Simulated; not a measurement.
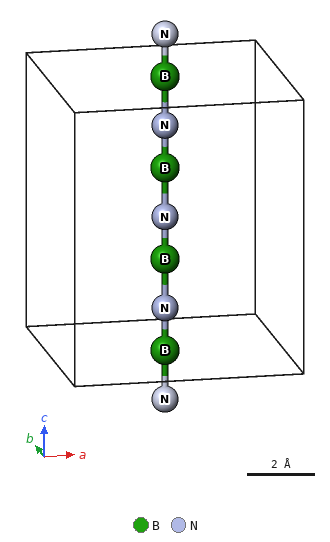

Figure 1. The input geometry (ball-and-stick view of the 3 repeat of the cell, with the vacuum cut short, seen slightly off an axis; neighbours outside the cell are drawn fainter). Near neighbours in the crystal (not all of them lie inside the picture): B has 2 N at 1.31 to 1.51 Å; N has 2 B at 1.31 to 1.51 Å.

# Geometry relaxation of BN (part 1 of 2)

BN (2 atoms in the cell), computed with DFT PBE, scalar-relativistic, plane waves, PAW, spin-polarised.

The structure derives from a Materials Project entry. It belongs to a series of runs on one base structure; here: dimerised chain of atoms.

Log:
```
Engine: dft, aarch64-unknown-linux-gnu
Pseudopotentials: kind: paw
Pseudopotential: B, paw, valence charge 3, recommended cutoff 420 eV (normal), B.paw
Pseudopotential: N, paw, valence charge 5, recommended cutoff 420 eV (normal), N.paw
Functional definition: PBE
  parameter kappa = 0.804
  parameter beta = 0.06672455060314922
  exchange = pbe_x(kappa = kappa, mu = beta*pi^2/3)
  correlation = pbe_c(beta = beta)
Crystal: 2 atoms, lattice volume = 236.467 Å³
Basis set: ecut = 420 eV, 4633 PW (Γ), exchange–correlation on 128×128×40 points (8 copies of the dense FFT grid, shifted against one another)
Bands: 9, of which v1, the nominal top of the filled ones, is band 4 counted from 1 (3 counted from 0)
Symmetry: 4 space group operations
Space group: Pmm2 (ITA 25), of the structure as read, at distance tolerance 6.2e-5 Å
Magnetic group: BNS 25.57 (UNI 155), of the structure as read, at distance tolerance 6.2e-5 Å
k-points: 12 of 23 (time reversal used)
Non-local potential: B, projectors of the file, l = 0: 2, l = 1: 2, l = 2: 1
Non-local potential: N, projectors of the file, l = 0: 2, l = 1: 2, l = 2: 1
PAW form: soft (Blöchl's): semilocal exchange-correlation on the pseudo side does not see the compensation charge
PAW one-centre angular grid: B, 110 points (default); XC on 64 Gauss nodes
PAW one-centre angular grid: N, 110 points (default); XC on 64 Gauss nodes
Initial density: superposition of atomic densities (neutral atoms: chi_scale 0, normalization atom)
Starting moments: Σ|m| = 1 μB on 2 of 2 sites
Initial wavefunctions: pseudopotential atomic-orbital guess
Functional: x = pbe(κ = 0.804, μ = 0.2195149727645171), c = pbe(β = 0.06672455060314922)
SCF iter   1: F=—  HF=-542.091131 eV  |F-HF|=—  |Δ(HF+E_count)|=         —  Δρ=3.33e-2 (↑2.06e-2 ↓3.33e-2)  dr2=7.29e0  dr2_m=2.35e-1  M=0.000 μB ∫|m|=0.043 μB  β_m=0.30  ethr=3.10e-3  ⟨swp⟩=5.8  Hψ=1523  notcnv=0
preconditioner: auto → Resta (q_TF=auto, 1.552 Å⁻¹)  ε∞=1.2  [insulator: Δε(μ)=5.296 eV  Ē_g=12.829 eV  σ=0.050 eV  W_gap=1.00  n_scr=20 (ndim 8)  ℏωp=5.9 eV  f_vac=0.752  D(μ)=0.00/eV (n_scr^D=0)  ε∞_Penn≈1.2  vacuum switching on, ρ_ref=1.2e-2 e/Å³]
spin=Collinear: Resta preconditioning applied to the charge; magnetization (m = ρ↑ − ρ↓) channel mixes plain (no charge-response kernel on spin).
SCF iter   2: F=—  HF=-540.231048 eV  |F-HF|=—  |Δ(HF+E_count)|=    1.86e0  Δρ=1.31e-2 (↑1.07e-2 ↓1.31e-2)  dr2=6.05e-1  dr2_m=1.19e-1  M=0.000 μB ∫|m|=0.031 μB  β_m=0.30  ethr=3.10e-3  ⟨swp⟩=3.7  Hψ=724  notcnv=0  defer=6
SCF iter   3: F=—  HF=-540.112474 eV  |F-HF|=—  |Δ(HF+E_count)|=   1.19e-1  Δρ=7.98e-3 (↑7.54e-3 ↓7.98e-3)  dr2=1.82e-1  dr2_m=5.97e-2  M=0.000 μB ∫|m|=0.023 μB  β_m=0.30  ethr=3.10e-3  ⟨swp⟩=3.1  Hψ=382  notcnv=0  defer=6
SCF iter   4: F=—  HF=-540.084758 eV  |F-HF|=—  |Δ(HF+E_count)|=   2.77e-2  Δρ=4.37e-3 (↑4.37e-3 ↓3.47e-3)  dr2=1.06e-2  dr2_m=2.94e-2  M=0.000 μB ∫|m|=0.018 μB  β_m=0.30  ethr=2.27e-3  ⟨swp⟩=3.4  Hψ=500  notcnv=0  defer=22
SCF iter   5: F=—  HF=-540.095231 eV  |F-HF|=—  |Δ(HF+E_count)|=   1.05e-2  Δρ=2.73e-3 (↑2.50e-3 ↓2.73e-3)  dr2=6.41e-4  dr2_m=1.47e-2  M=0.000 μB ∫|m|=0.014 μB  β_m=0.30  ethr=1.33e-4  ⟨swp⟩=3.0  Hψ=470  notcnv=0  defer=24
SCF iter   6: F=—  HF=-540.100725 eV  |F-HF|=—  |Δ(HF+E_count)|=   5.49e-3  Δρ=1.87e-3 (↑1.87e-3 ↓1.84e-3)  dr2=3.98e-5  dr2_m=7.46e-3  M=0.000 μB ∫|m|=0.011 μB  β_m=0.30  ethr=8.01e-6  ⟨swp⟩=2.0  Hψ=270  notcnv=0  defer=24
Mixer restart at iter 6: flushing history
spin-set hold released at iteration 6 (site moments contracting): the magnetisation degrees of freedom join the quasi-Newton model from the next iteration; the mixer history was flushed
SCF iter   7: F=—  HF=-540.103538 eV  |F-HF|=—  |Δ(HF+E_count)|=   2.81e-3  Δρ=1.33e-3 (↑1.33e-3 ↓1.32e-3)  dr2=1.56e-5  dr2_m=3.79e-3  M=0.000 μB ∫|m|=0.008 μB  β_m=0.65  ethr=4.98e-7  ⟨swp⟩=2.0  Hψ=301  notcnv=0  defer=24
SCF iter   8: F=—  HF=-540.106356 eV  |F-HF|=—  |Δ(HF+E_count)|=   2.82e-3  Δρ=4.59e-5 (↑4.59e-5 ↓2.30e-5)  dr2=2.19e-6  dr2_m=2.30e-6  M=0.000 μB ∫|m|=0.001 μB  β_m=0.73  ethr=1.95e-7  ⟨swp⟩=3.2  Hψ=377  notcnv=0  defer=24
SCF iter   9: F=—  HF=-540.106331 eV  |F-HF|=—  |Δ(HF+E_count)|=   2.51e-5  Δρ=3.37e-5 (↑1.20e-5 ↓3.37e-5)  dr2=3.99e-6  dr2_m=4.75e-7  M=0.000 μB ∫|m|=0.001 μB  β_m=0.62  ethr=2.74e-8  ⟨swp⟩=2.1  Hψ=288  notcnv=0  defer=24
SCF iter  10: F=—  HF=-540.106330 eV  |F-HF|=—  |Δ(HF+E_count)|=   6.44e-7  Δρ=1.59e-5 (↑1.59e-5 ↓7.88e-6)  dr2=2.24e-7  dr2_m=2.86e-7  M=0.000 μB ∫|m|=0.001 μB  β_m=0.73  ethr=2.74e-8  ⟨swp⟩=2.0  Hψ=284  notcnv=0  defer=24
SCF iter  11: F=—  HF=-540.106331 eV  |F-HF|=—  |Δ(HF+E_count)|=   4.22e-7  Δρ=3.65e-6 (↑3.65e-6 ↓2.14e-6)  dr2=7.56e-9  dr2_m=1.77e-8  M=0.000 μB ∫|m|=0.000 μB  β_m=0.80  ethr=1.25e-9  ⟨swp⟩=13.5  Hψ=1661  notcnv=0
SCF iter  12: F=—  HF=-540.106331 eV  |F-HF|=—  |Δ(HF+E_count)|=   2.35e-8  Δρ=8.65e-7 (↑8.65e-7 ↓7.40e-7)  dr2=2.06e-10  dr2_m=1.35e-9  M=0.000 μB ∫|m|=0.000 μB  β_m=0.90  ethr=9.44e-11  ⟨swp⟩=7.9  Hψ=1217  notcnv=0
SCF iter  13: F=—  HF=-540.106331 eV  |F-HF|=—  |Δ(HF+E_count)|=   3.16e-9  Δρ=1.36e-7 (↑1.18e-7 ↓1.36e-7)  dr2=3.14e-11  dr2_m=2.33e-11  M=0.000 μB ∫|m|=0.000 μB  β_m=0.86  ethr=2.57e-12  ⟨swp⟩=7.0  Hψ=1096  notcnv=0
SCF iter  14: F=-540.106331 eV  HF=-540.106331 eV  |F-HF|=3.41e-13  |Δ(HF+E_count)|=  4.16e-11  Δρ=2.34e-8 (↑1.76e-8 ↓2.34e-8)  dr2=8.13e-13  dr2_m=5.82e-13  M=0.000 μB ∫|m|=0.000 μB  ethr=1.00e-12  ⟨swp⟩=5.9  Hψ=727  notcnv=0
WARN: the starting moments were not kept: the SCF closed with an absolute magnetisation of 8.3e-7 μB, where they sum to 1 μB in size (2 sites). That is at most 0.1 of that sum. Measured as dr2_m measures the in/out step, that magnetisation stands 2.2e-13 eV from none, at or under the dr2_threshold of 1.0e-7 eV: it is no larger than a step whose dr2_m would equal this threshold. The system may hold no moment; this SCF shows only that its start led to no more than that. To try another start: raise the starting moments (crystal.atoms[].spin, magnetization.per_species, magnetization.initial_magnetization, or on a non-collinear deck that types none of these the spinor_matrix: blocks that start its atoms; where the total moment is fixed, keep their sum and leave initial_magnetization as it is; typed ones take the place of any that the run laid by itself, positive ones on a crystal's lanthanoids without a Hubbard term where scf.initial_density.shell_occupations: [] is typed) or, if the notice of its spin-set hold's release reads "site moments contracting" or "site moments show no strong build", lengthen the hold (scf.mixing.spin_hold: { on: { confirm: 4 } }). Each may lead to a state that holds a moment. A second SCF, from the converged charge density, with the starting moments and any scf.initial_density.shell_occupations laid on it anew, would have followed, and was not run: the deck does not ask for one (magnetization.retry_lost_moments is false, the default). To let it run, set magnetization.retry_lost_moments: true and run the deck again, where that key's refused combinations let it; where memory then withholds it, that run's warning says so.
SCF 1 converged in 14 iterations: F = -540.106331 eV  dr2 = 8.13e-13
  greatest PAW one-centre occupation: 0.782 electrons in one spin orbital (limit 2), on the N atom at site 1 (counted from 0), in its partial waves of l = 0
relax step   1: F+E_penalty+E_count = -540.10633079 eV  Δ(F+E_penalty+E_count) = +0.000e0 eV  max|allowed force component| = 3.055e0 eV/Å  Δτ_max = 0.0000 Å  P = -2.692 GPa  Ω = 236.467 Å³  fix = [a, b, alpha, beta, gamma]  reactions: a -0.007, b -0.004 GPa  (14 SCF iters, accepted)
Crystal: 2 atoms, lattice volume = 225.172 Å³
Basis set: ecut = 420 eV, 4445 PW (Γ), exchange–correlation on 128×128×40 points (8 copies of the dense FFT grid, shifted against one another)
Initial density: handed on by an earlier stage of this run
Starting moments: Σ|m| = 1 μB on 2 of 2 sites; this step starts from the density that it was given
Initial wavefunctions: those handed on with the density
iter 1 solved again at ethr=2.15e-3 eV; its pass at ethr=3.10e-3 eV (dr2=1.72e-1 eV) is discarded
SCF iter   1: F=—  HF=-540.701699 eV  |F-HF|=—  |Δ(HF+E_count)|=         —  Δρ=4.70e-3 (↑3.82e-3 ↓4.70e-3)  dr2=1.70e-1  dr2_m=8.20e-4  M=0.000 μB ∫|m|=0.005 μB  β_m=0.30  ethr=2.15e-3  ⟨swp⟩=1.0  Hψ=2030  notcnv=0
preconditioner: auto → Resta (q_TF=auto, 1.564 Å⁻¹)  ε∞=1.2  [insulator: Δε(μ)=4.150 eV  Ē_g=14.329 eV  σ=0.050 eV  W_gap=1.00  n_scr=20 (ndim 8)  ℏωp=7.0 eV  f_vac=0.793  D(μ)=0.00/eV (n_scr^D=0)  ε∞_Penn≈1.2  vacuum switching on, ρ_ref=1.5e-2 e/Å³]
spin=Collinear: Resta preconditioning applied to the charge; magnetization (m = ρ↑ − ρ↓) channel mixes plain (no charge-response kernel on spin).
SCF iter   2: F=—  HF=-540.652095 eV  |F-HF|=—  |Δ(HF+E_count)|=   4.96e-2  Δρ=2.17e-3 (↑1.56e-3 ↓2.17e-3)  dr2=2.80e-2  dr2_m=4.23e-4  M=0.000 μB ∫|m|=0.004 μB  β_m=0.38  ethr=2.13e-3  ⟨swp⟩=3.2  Hψ=380  notcnv=0
SCF iter   3: F=—  HF=-540.640957 eV  |F-HF|=—  |Δ(HF+E_count)|=   1.11e-2  Δρ=8.58e-4 (↑5.48e-4 ↓8.58e-4)  dr2=3.16e-3  dr2_m=1.25e-4  M=0.000 μB ∫|m|=0.002 μB  β_m=0.45  ethr=3.50e-4  ⟨swp⟩=3.5  Hψ=438  notcnv=0
SCF iter   4: F=—  HF=-540.639769 eV  |F-HF|=—  |Δ(HF+E_count)|=   1.19e-3  Δρ=1.49e-4 (↑1.34e-4 ↓1.49e-4)  dr2=3.29e-5  dr2_m=1.38e-5  M=0.000 μB ∫|m|=0.001 μB  β_m=0.71  ethr=3.96e-5  ⟨swp⟩=2.5  Hψ=431  notcnv=0
SCF iter   5: F=—  HF=-540.639809 eV  |F-HF|=—  |Δ(HF+E_count)|=   3.94e-5  Δρ=1.71e-5 (↑1.71e-5 ↓1.55e-5)  dr2=1.69e-6  dr2_m=1.04e-7  M=0.000 μB ∫|m|=0.000 μB  β_m=0.72  ethr=4.12e-7  ⟨swp⟩=2.1  Hψ=319  notcnv=0
iter 6 did not close the SCF: its close was put off for a magnetic moment that had not settled (scf_convergence_deferred on its scf_iter line)
SCF iter   6: F=-540.639808 eV  HF=-540.639808 eV  |F-HF|=2.10e-8  |Δ(HF+E_count)|=   3.10e-7  Δρ=3.62e-6 (↑3.62e-6 ↓2.51e-6)  dr2=1.04e-8  dr2_m=1.52e-8  M=0.000 μB ∫|m|=0.000 μB  β_m=0.86  ethr=2.50e-9  ⟨swp⟩=13.0  Hψ=1689  notcnv=0
iter 7 did not close the SCF: its close was put off for a magnetic moment that had not settled (scf_convergence_deferred on its scf_iter line)
SCF iter   7: F=-540.639808 eV  HF=-540.639808 eV  |F-HF|=5.46e-10  |Δ(HF+E_count)|=   2.73e-8  Δρ=4.36e-7 (↑4.36e-7 ↓4.15e-7)  dr2=7.42e-11  dr2_m=3.57e-10  M=0.000 μB ∫|m|=0.000 μB  β_m=0.93  ethr=1.29e-10  ⟨swp⟩=5.6  Hψ=1099  notcnv=0
iter 8 did not close the SCF: its close was put off for a magnetic moment that had not settled (scf_convergence_deferred on its scf_iter line)
SCF iter   8: F=-540.639808 eV  HF=-540.639808 eV  |F-HF|=1.31e-11  |Δ(HF+E_count)|=  8.03e-10  Δρ=1.16e-7 (↑1.01e-7 ↓1.16e-7)  dr2=6.17e-12  dr2_m=2.28e-11  M=0.000 μB ∫|m|=0.000 μB  β_m=0.97  ethr=1.00e-12  ⟨swp⟩=3.7  Hψ=888  notcnv=0
SCF iter   9: F=-540.639808 eV  HF=-540.639808 eV  |F-HF|=7.96e-13  |Δ(HF+E_count)|=  2.71e-11  Δρ=2.19e-8 (↑2.19e-8 ↓1.89e-8)  dr2=1.15e-12  dr2_m=5.27e-13  M=0.000 μB ∫|m|=0.000 μB  ethr=1.00e-12  ⟨swp⟩=3.8  Hψ=838  notcnv=0
the starting moments were not kept: the SCF closed with an absolute magnetisation of 6.2e-7 μB, where they sum to 1 μB in size (2 sites). That is at most 0.1 of that sum. Measured as dr2_m measures the in/out step, that magnetisation stands 1.6e-13 eV from none, at or under the dr2_threshold of 2.0e-7 eV: it is no larger than a step whose dr2_m would equal this threshold.
SCF 2 converged in 9 iterations: F = -540.639808 eV  dr2 = 1.15e-12
[... from here on the iterations of each SCF are left out, up to the last one ...]
relax step   2: F+E_penalty+E_count = -540.63980824 eV  Δ(F+E_penalty+E_count) = -5.335e-1 eV  max|allowed force component| = 3.212e0 eV/Å  Δτ_max = 0.0193 Å  P = -1.044 GPa  Ω = 225.172 Å³  energy of the carried Pulay correction = +3.398e-3 eV  fix = [a, b, alpha, beta, gamma]  reactions: a +0.003, b +0.006 GPa  (9 SCF iters, dr2 threshold 2.00e-7 eV, accepted)
Crystal: 2 atoms, lattice volume = 214.124 Å³
Basis set: ecut = 420 eV, 4197 PW (Γ), exchange–correlation on 128×128×40 points (8 copies of the dense FFT grid, shifted against one another)
preconditioner: auto → Resta (q_TF=auto, 1.577 Å⁻¹)  ε∞=1.2  [insulator: Δε(μ)=4.615 eV  Ē_g=15.059 eV  σ=0.050 eV  W_gap=1.00  n_scr=20 (ndim 8)  ℏωp=7.2 eV  f_vac=0.797  D(μ)=0.00/eV (n_scr^D=0)  ε∞_Penn≈1.2  vacuum switching on, ρ_ref=1.6e-2 e/Å³]
spin=Collinear: Resta preconditioning applied to the charge; magnetization (m = ρ↑ − ρ↓) channel mixes plain (no charge-response kernel on spin).
the starting moments were not kept: the SCF closed with an absolute magnetisation of 2.2e-6 μB, where they sum to 1 μB in size (2 sites). That is at most 0.1 of that sum. Measured as dr2_m measures the in/out step, that magnetisation stands 2.2e-12 eV from none, at or under the dr2_threshold of 2.0e-7 eV: it is no larger than a step whose dr2_m would equal this threshold.
SCF 3 converged in 9 iterations: F = -540.645899 eV  dr2 = 1.47e-12
relax step   3: F+E_penalty+E_count = -540.64589930 eV  Δ(F+E_penalty+E_count) = -6.091e-3 eV  max|allowed force component| = 4.036e0 eV/Å  Δτ_max = 0.0538 Å  P = +1.619 GPa  Ω = 214.124 Å³  energy of the carried Pulay correction = +6.887e-3 eV  fix = [a, b, alpha, beta, gamma]  reactions: a +0.009, b +0.013 GPa  (9 SCF iters, dr2 threshold 2.00e-7 eV, accepted)
Crystal: 2 atoms, lattice volume = 219.486 Å³
Basis set: ecut = 420 eV, 4301 PW (Γ), exchange–correlation on 128×128×40 points (8 copies of the dense FFT grid, shifted against one another)
preconditioner: auto → Resta (q_TF=auto, 1.571 Å⁻¹)  ε∞=1.3  [insulator: Δε(μ)=3.957 eV  Ē_g=13.854 eV  σ=0.050 eV  W_gap=1.00  n_scr=20 (ndim 8)  ℏωp=7.1 eV  f_vac=0.806  D(μ)=0.00/eV (n_scr^D=0)  ε∞_Penn≈1.3  vacuum switching on, ρ_ref=1.4e-2 e/Å³]
spin=Collinear: Resta preconditioning applied to the charge; magnetization (m = ρ↑ − ρ↓) channel mixes plain (no charge-response kernel on spin).
the starting moments were not kept: the SCF closed with an absolute magnetisation of 2.8e-6 μB, where they sum to 1 μB in size (2 sites). That is at most 0.1 of that sum. Measured as dr2_m measures the in/out step, that magnetisation stands 2.5e-12 eV from none, at or under the dr2_threshold of 2.0e-7 eV: it is no larger than a step whose dr2_m would equal this threshold.
SCF 4 converged in 8 iterations: F = -540.800845 eV  dr2 = 4.94e-12
relax step   4: F+E_penalty+E_count = -540.80084514 eV  Δ(F+E_penalty+E_count) = -1.549e-1 eV  max|allowed force component| = 3.167e-2 eV/Å  Δτ_max = 0.0234 Å  P = +0.015 GPa  Ω = 219.486 Å³  energy of the carried Pulay correction = +5.173e-3 eV  fix = [a, b, alpha, beta, gamma]  reactions: a +0.006, b +0.010 GPa  (8 SCF iters, dr2 threshold 2.00e-7 eV, accepted)
Crystal: 2 atoms, lattice volume = 219.523 Å³
Basis set: ecut = 420 eV, 4309 PW (Γ), exchange–correlation on 128×128×40 points (8 copies of the dense FFT grid, shifted against one another)
preconditioner: auto → Resta (q_TF=auto, 1.571 Å⁻¹)  ε∞=1.3  [insulator: Δε(μ)=4.050 eV  Ē_g=14.149 eV  σ=0.050 eV  W_gap=1.00  n_scr=20 (ndim 8)  ℏωp=7.1 eV  f_vac=0.801  D(μ)=0.00/eV (n_scr^D=0)  ε∞_Penn≈1.3  vacuum switching on, ρ_ref=1.5e-2 e/Å³]
spin=Collinear: Resta preconditioning applied to the charge; magnetization (m = ρ↑ − ρ↓) channel mixes plain (no charge-response kernel on spin).
the starting moments were not kept: the SCF closed with an absolute magnetisation of 9.2e-7 μB, where they sum to 1 μB in size (2 sites). That is at most 0.1 of that sum. Measured as dr2_m measures the in/out step, that magnetisation stands 1.8e-13 eV from none, at or under the dr2_threshold of 6.3e-8 eV: it is no larger than a step whose dr2_m would equal this threshold.
SCF 5 converged in 6 iterations: F = -540.800844 eV  dr2 = 3.09e-12
relax step   5: F+E_penalty+E_count = -540.80084360 eV  Δ(F+E_penalty+E_count) = +1.548e-6 eV  max|allowed force component| = 5.824e-5 eV/Å  Δτ_max = 0.0002 Å  P = +0.006 GPa  Ω = 219.523 Å³  energy of the carried Pulay correction = +5.161e-3 eV  fix = [a, b, alpha, beta, gamma]  reactions: a +0.006, b +0.010 GPa  (6 SCF iters, accepted)
Basis set: ecut = 420 eV, 4309 PW (Γ), exchange–correlation on 128×128×36 points (8 copies of the dense FFT grid, shifted against one another)
Initial wavefunctions: pseudopotential atomic-orbital guess (no wavefunctions were taken with the density)
preconditioner: auto → Resta (q_TF=auto, 1.571 Å⁻¹)  ε∞=1.3  [insulator: Δε(μ)=4.051 eV  Ē_g=14.151 eV  σ=0.050 eV  W_gap=1.00  n_scr=20 (ndim 8)  ℏωp=7.1 eV  f_vac=0.801  D(μ)=0.00/eV (n_scr^D=0)  ε∞_Penn≈1.3  vacuum switching on, ρ_ref=1.5e-2 e/Å³]
spin=Collinear: Resta preconditioning applied to the charge; magnetization (m = ρ↑ − ρ↓) channel mixes plain (no charge-response kernel on spin).
the starting moments were not kept: the SCF closed with an absolute magnetisation of 1.5e-8 μB, where they sum to 1 μB in size (2 sites). That is at most 0.1 of that sum. Measured as dr2_m measures the in/out step, that magnetisation stands 9.3e-17 eV from none, at or under the dr2_threshold of 7.2e-12 eV: it is no larger than a step whose dr2_m would equal this threshold.
SCF 6 converged in 6 iterations: F = -540.798551 eV  dr2 = 1.83e-13
relax step   6: F+E_penalty+E_count = -540.79855129 eV  Δ(F+E_penalty+E_count) = +2.292e-3 eV  max|allowed force component| = 5.695e-5 eV/Å  Δτ_max = 0.0000 Å  P = -0.014 GPa  Ω = 219.523 Å³  fix = [a, b, alpha, beta, gamma]  reactions: a +0.001, b -0.004 GPa  stress off target by 3.76e-2 GPa on what of the cell is left free  SCF on the basis re-selected at this cell (its energy is not comparable with the rows above)  (6 SCF iters)
basis re-selected at this cell: Δ(F+E_penalty+E_count) = +2.292e-3 eV, ΔP = -0.019 GPa vs the last step (what re-selecting the basis moved, of the pressure what is left beyond the Pulay correction that the steps carried, after the strain that the cell walked since its last selection, with what the two solves' SCF thresholds leave and, on support functions, any second-order correction that the steps lacked; it is no measure of the basis error at this ecutwfc). The dense FFT grid was sized anew with the basis: this SCF ran on 64×64×18 points, the steps before it on 64×64×20, so part of this shift can come from that change (see relax.cell in the input reference). This SCF's stress stands 3.76e-2 GPa from its target on what of the cell is left free (relax.cell.stress_tol is 3.00e-2 GPa) and its largest allowed force component is 5.70e-5 eV/Å (relax.f_tol is 1.00e-2 eV/Å): not within both, so this SCF does not close the relaxation
```

Cost: the PBE cell relaxation behind this (2 atoms in its input) took 28 s on 2 threads of Arm Neoverse V2, with a peak memory of 0.45 GiB. Command: `dft run input.yaml --threads 2 --pin off --max-ram 5120MiB --backend cpu --events-out ev --progress --plain --runs-dir out`. The host was shared with other jobs. The program was a development build.
